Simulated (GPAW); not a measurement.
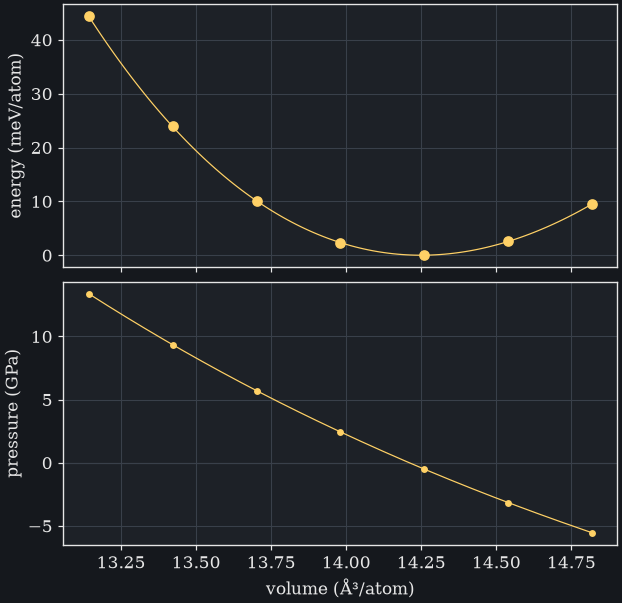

How it was computed, with GPAW 26.7.0: PAW DFT in plane waves, on a grid or in atomic orbitals, no spin polarisation; energies at scaled volumes of the given cell, shape and fractions fixed, counted from the fit's minimum, third-order Birch-Murnaghan fit. Level: PBE.

k mesh 5×5×5; occupations Fermi–Dirac; smearing width 0.05 eV; potentials GPAW PAW data sets (gpaw data 1.2.1); wave cutoff 600 eV; program settings basis pw.

Cell as given: a = 5.927 Å, b = 4.887 Å, c = 4.761 Å, α = 75.79°, β = 53.07°, γ = 51.14°; 6 atoms.

Caption: Energy and pressure against volume for TiSi₂, space group Fddd (No. 70).

A third-order Birch–Murnaghan fit gives V0 = 14.25 Å³/atom, B0 = 143 GPa and B′ = 4.3. The energy is 44.41 meV/atom at volume 13.14 Å³/atom and 9.52 meV/atom at 14.82 Å³/atom; the lowest computed point is at volume 14.26 Å³/atom (0.01 meV/atom), and no other minimum shows. The pressure falls from 13.39 GPa at volume 13.14 Å³/atom to −5.55 GPa at 14.82 Å³/atom, and changes sign near 14.21 Å³/atom.

Caveats: the atomic fractions, and in a volume scan the shape, are frozen while scaling, which makes layered, chain and framework solids too stiff.

The PBE equation of state behind this (6 atoms in its input) took 15 min (wall time) on one thread of Arm Neoverse V1. The host was shared with other jobs, which can slow a run.
